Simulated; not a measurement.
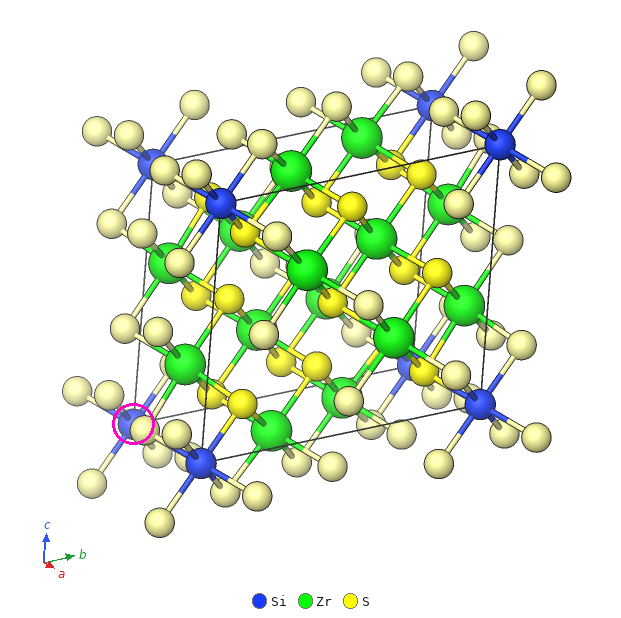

Structure drawing (ball-and-stick), viewed slightly off an axis. Atoms at the boundary of the simulation cell (the box) are drawn once for each face, edge or corner they touch. Bonds that leave the box are completed with the atoms at their other ends, in fainter colours.

Lattice: a = 9.296 Å, b = 9.296 Å, c = 9.296 Å, α = 72.98°, β = 72.98°, γ = 72.98°.

Connected in the drawing: S–Si up to 2.51 Å, S–Zr up to 3.24 Å (cut-off distances).

The composition is Zr8SiS18.

> How is Zr coordinated?

Each Zr has six S in an octahedral arrangement at about 2.6 Å. Some metal-metal contacts may not be counted.

> In how many dimensions do the bonds extend?

The contacts within bonding distance build Zr8SiS18 layers parallel to (111).

Its origin is a structure listed in the Materials Project, repeated into a supercell with a point defect put in. The atoms were relaxed in a fixed cell with the program, DFT PBE, scalar-relativistic, plane waves, PAW.

Time and hardware: the PBE relaxation behind this (27 atoms in its input) took 2.6 min of wall time on 4 threads of Intel Xeon Platinum 8488C (Sapphire Rapids), with a peak memory of 2.3 GiB. The host was shared, so the time is rough. The program was a development build.
